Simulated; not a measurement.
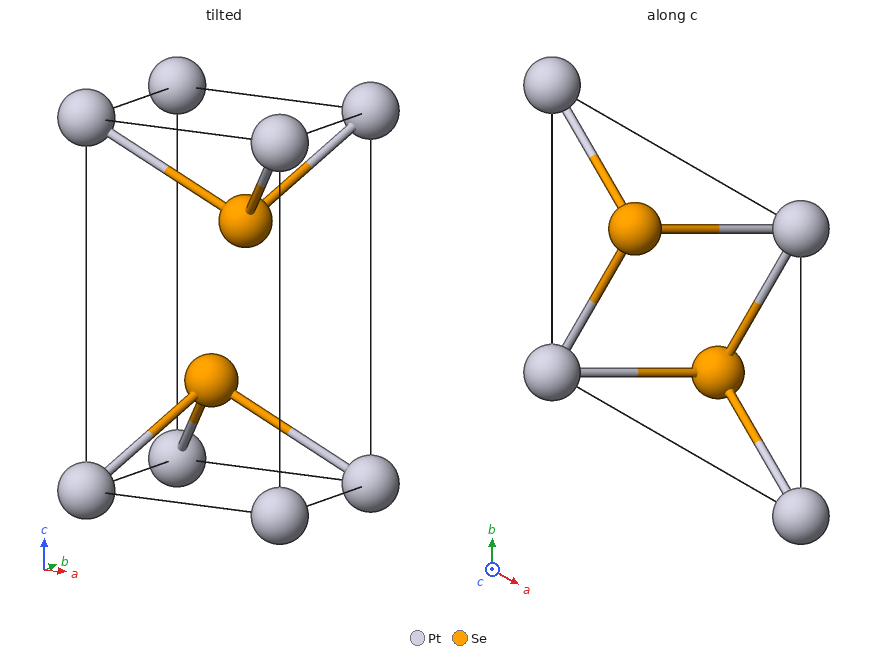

View slightly off an axis and along the c axis, drawn as a ball-and-stick model. Atoms at the boundary of the conventional unit cell (the box) are drawn once for each face, edge or corner they touch. Cell: a = 3.76 Å, b = 3.76 Å, c = 4.86 Å, α = 90.00°, β = 90.00°, γ = 120.00°.

The structure was taken from a structure as deposited in the Crystallography Open Database. Earlier steps of the study may have refined or changed the cell and positions. It went into a calculation with the program.

State composition, symmetry and coordination.

Answer. Chemical formula PtSe2. Its lattice is primitive hexagonal, its space group P-3m1 (No. 164). Prototype: cadmium iodide (CdI₂, 1T) type. There are 3 atoms in the cell: 1 Pt, 2 Se. Pt bonds to six Se in a distorted octahedral arrangement at about 2.5 Å. Se is coordinated by three Pt in a trigonal pyramidal arrangement at about 2.5 Å. The bonds build PtSe2 layers parallel to (001).

Electronic-structure method: DFT PBEsol, scalar-relativistic, plane waves, PAW. Parameters: plane waves up to 420 eV, k-points on a 12×12×8 grid, Gaussian smearing of 0.1 eV, no spin polarisation.

Is it conducting or gapped at this level?

Answer. A metal: bands cross the Fermi level.

How charged are the atoms, by the Bader scheme?

Answer. Pt +0.03 e; Se -0.02 e.

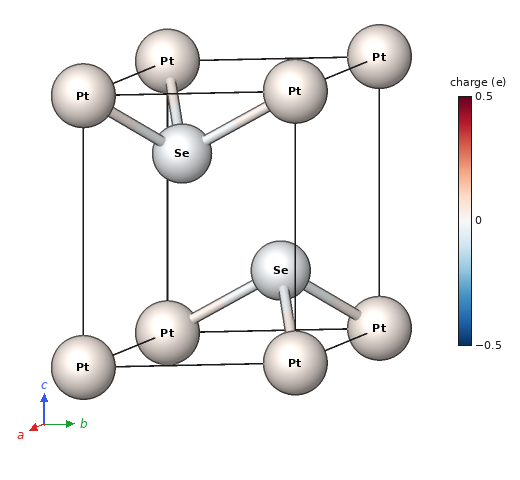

The atoms coloured by those charges. The run's cell of 3 atoms is drawn.

Has the structure come to rest?

Answer. Yes. All forces vanish to within 0.01 eV/Å. The pressure is 0.0 GPa, close to zero.

The PBEsol single point behind this (3 atoms in its input) needed 1.9 min of wall time on one thread of Intel Xeon Platinum 8259CL (Skylake/Cascade Lake), with a peak memory of 0.71 GiB. The command was `dft run input.yaml --threads 1 --pin off --max-ram 2560MiB --backend cpu --events-out ev --progress --plain --runs-dir out`. The host was shared, and the program was a development build.
